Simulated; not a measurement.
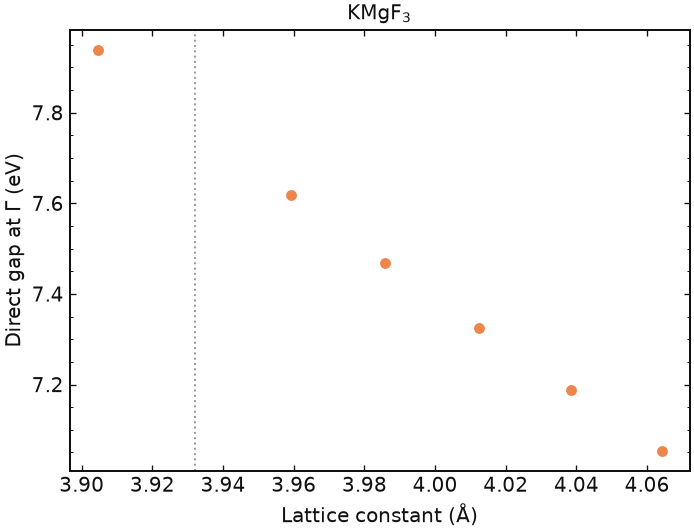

Direct gap at Γ. One run is left out (dotted line).

System: cubic perovskite-type KMgF$_{3}$, space group Pm-3m, 5 atoms in the cell. The cell is scaled uniformly. Computed with an electronic-structure code: PBEsol, built-in PAW, no spin polarisation, no spin-orbit coupling, 7×7×7 k mesh, 420 eV cutoff, Fermi-Dirac smearing of 0.05 eV.

| cell | Γ (eV) |
| --- | --- |
| a = 3.905 Å | 7.94 |
| a = 3.959 Å | 7.62 |
| a = 3.986 Å | 7.47 |
| a = 4.012 Å | 7.33 |
| a = 4.038 Å | 7.19 |
| a = 4.064 Å | 7.05 |

### What does the missing run, at a = 3.932 Å, give?

A fit through the other points against the logarithm of the volume gives 7.78 eV at Γ (a straight line). The run itself gives 7.78 eV, within 0.01 eV of the estimate.

### What is the deformation potential dE/d ln V?

A straight line against ln V has a slope of −7.4 eV at Γ.

The smallest gap on the k mesh is 7.66, 7.49, 7.33, 7.18, 7.03, 6.90 and 6.76 eV in turn; it lies up to 0.29 eV under the lowest value plotted. The PAW data sets were made with another functional. LDA, GGA and most meta-GGA functionals understate gaps.

Wall time of the runs with 5 atoms in the input: PBEsol single point (6 runs), 0.55 to 0.66 s each on 2 threads of Intel Xeon 6975P-C (Granite Rapids); PBEsol band structure, 3.9 s on 2 threads of Intel Xeon at 2.7 GHz. This isn't a like-for-like benchmark. The hosts were shared, so the times are rough. The program was a development build.
